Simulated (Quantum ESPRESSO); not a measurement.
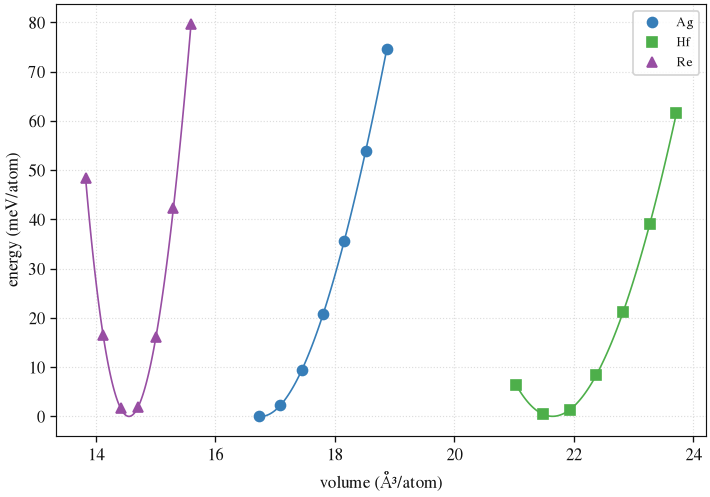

Plotted: energy against volume, with one curve for each element, for Ag, Hf and Re (all in space group P6_3/mmc (No. 194)).

Method: plane-wave DFT, no spin polarisation; energies at scaled volumes of the given cell, shape and fractions fixed, counted from the fit's minimum, third-order Birch-Murnaghan fit (Quantum ESPRESSO 7.5). Level: PBEsol.

- occupations: Fermi–Dirac
- smearing width: 0.05 eV
- potentials: GBRV 1.5 PBEsol

Settings that differ: Ag: density cutoff 6100 eV, wave cutoff 762 eV, k mesh 10×10×6; Hf: density cutoff 4900 eV, wave cutoff 612 eV, k mesh 10×10×5; Re: density cutoff 4900 eV, wave cutoff 612 eV, k mesh 11×11×6.

Q: Order the curves by fitted equilibrium volume, smallest first.

A: Re 14.558, Ag 16.764, Hf 21.649 Å³/atom.

Note: the fit and the printed pressures may not fully agree, or the minimum may lie near the end of the range (Ag); the atomic fractions, and in a volume scan the shape, are frozen while scaling, which makes layered, chain and framework solids too stiff.

Run times: 3 timed runs behind this (PBEsol equation of state; inputs of 2 atoms) took 91 s to 2.1 min of wall time each, on 2 MPI ranks of Arm Neoverse V1 or Arm Neoverse V2. Launch command: `OMP_NUM_THREADS=1 mpirun -n 2 pw.x -nk 2 -in pw.in > pw.out`. The hosts were shared, so the times are rough.
